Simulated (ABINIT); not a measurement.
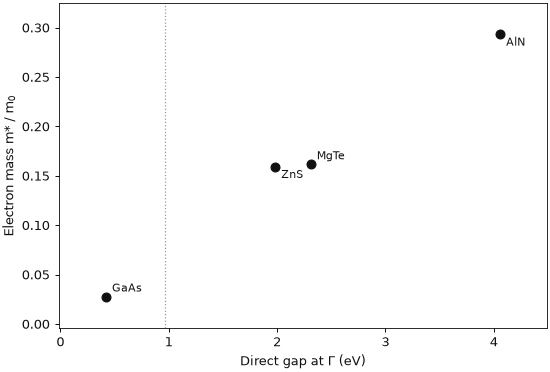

Electron mass at the conduction-band bottom at Γ (harmonic mean of the principal masses, from density-functional perturbation theory in ABINIT) against the direct gap on the same cell, functional and potentials, for wurtzite compounds. No spin polarisation, no spin-orbit coupling; potentials: PseudoDojo NC SR LDA v0.4.1 standard, PseudoDojo NC SR PBE v0.4.1 standard and PseudoDojo NC SR PBEsol v0.4.1 standard.

| compound | functional | a (Å) | gap at Γ (eV) | m*/m0 |
| --- | --- | --- | --- | --- |
| GaAs | PBEsol | 3.991 | 0.419 | 0.0278 |
| ZnS | LDA | 3.811 | 1.981 | 0.159 |
| MgTe | LDA | 4.520 | 2.309 | 0.162 |
| AlN | PBE | 3.128 | 4.057 | 0.293 |

CuI (PBEsol, a = 4.310 Å) has a gap of 0.966 eV (dotted line). Estimate its electron mass.

Answer. The two-band k·p rule m0/m* = 1 + Ep/Eg turns each pair into an energy Ep: GaAs 14.7, ZnS 10.5, MgTe 12.0 and AlN 9.8 eV, with a median of 11.2 eV. Ep varies from compound to compound, so the gap fixes the mass only roughly. With the median, m*/m0 = 1/(1 + 11.2/0.966) = 0.079. The run gives 0.142 (Ep = 5.8 eV), so the estimate is 44 % low.

This Ep is only what the two-band rule gives at this level of theory; tabulated Kane energies are larger. An understated gap makes such a mass too light. Spin-orbit coupling is left out, which matters for I, Te and As. The usual form of GaAs is zincblende. The usual form of CuI is zincblende. The usual form of ZnS is zincblende, though both occur.

Timing: 10 timed runs behind this (inputs of 4 atoms) needed 50 s to 13 min of wall time each (median 2.8 min), on one thread of various Arm Neoverse and Intel Xeon processors. For example: PBE single point, 71 s; LDA single point (2 runs), 2.2 to 3.1 min each; PBEsol single point (2 runs), 2.4 to 5.9 min each. Launch command: `abinit run.abi > log 2>&1`. Each time covers all that its run computed. The hosts were shared with other jobs.
